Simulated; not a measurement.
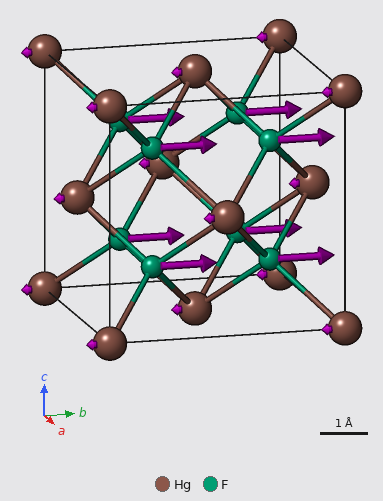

One vibrational mode of a crystal of HgF2 relaxed at 25 GPa at the zone centre. Displacements are drawn as purple arrows; their common scale and sign are arbitrary. The picture is a ball-and-stick view of the conventional cell (4 times the calculation's cell), seen slightly off an axis. Lengths and directions refer to the drawn axes.

All numbers below come from DFT PBEsol, scalar-relativistic, plane waves, PAW. Settings: plane-wave cutoff 420 eV; k-point mesh 10 × 10 × 10; occupations fixed; target pressure 25 GPa; no spin polarisation.

Frequencies are those without the non-analytic (LO–TO) term.

> Give the symmetry, activity and frequency of this mode.

This is the T₁u mode (triply degenerate; one member of the set is drawn) at 36.0 meV, the lowest optical level, infrared-active by symmetry. The F sublattice moves against the Hg sublattice, along b; the kinetic energy is shared as F 84 %, Hg 16 %. Its infrared intensity is 16 (D/Å)²/amu for the set. The value is the transverse one; the longitudinal partner lies at 407 cm⁻¹.

Timing: the PBEsol phonon run behind this needed 69 s of wall time on one thread of Intel Xeon 6975P-C (Granite Rapids). Launch command: `dft run input.yaml --threads 1 --pin off --max-ram 1228MiB --backend cpu --events-out ev --progress --plain --runs-dir out`. The host was shared, so the time is rough. The program was a development build.
